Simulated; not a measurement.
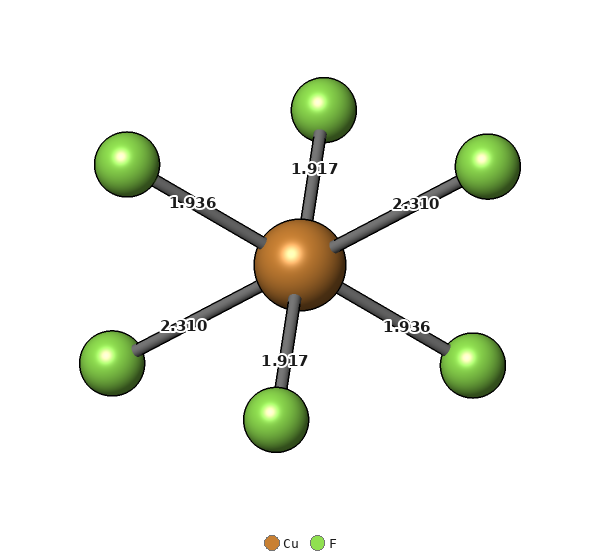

The surroundings of site Cu1 (at 0.000, 0.000, 0.000) in CuF₂ (P2_1/c, No. 14), with bond lengths in Å.

Source of the atomic positions: the input geometry of an electronic-structure calculation (not necessarily at equilibrium).

```
CELL_PARAMETERS angstrom
3.30900 0.00000 0.00000
0.00000 4.56900 0.00000
-2.77045 0.00000 4.59082
ATOMIC_POSITIONS crystal
Cu 0.00000 0.00000 0.00000
Cu 0.00000 0.50000 0.50000
F 0.25580 0.29680 0.29510
F 0.74420 0.79680 0.20490
F 0.74420 0.70320 0.70490
F 0.25580 0.20320 0.79510
```

Bond valence s = exp((R0 − d)/b), R0 fitted to published crystal structures with b = 0.37 Å; R0 in Å: Cu2+–F 1.601.

Q: Calculate the bond-valence sum of Cu1 from the bonds drawn.

A: 2 × 0.426 + 2 × 0.404 + 2 × 0.147 = 1.95 v.u., against a formal valence of 2: a close match.

Q: And over the whole structure?

A:
```
site              x, y, z  formal valence  bond-valence sum  difference
 Cu1  0.000, 0.000, 0.000              +2              2.00        0.00
  F1  0.256, 0.297, 0.295              −1              1.00        0.00
```

These sums include all anions within 5 Å. The global instability index (root mean square of the differences over all atoms) is 0.00 v.u.: little strain. The cell was not relaxed for this table, and a volume that is off by a few per cent shifts all sums together.

Timing: the run behind this (6 atoms in its input) needed 12 s (wall time) on 2 threads (processor not recorded). The program was a development build.
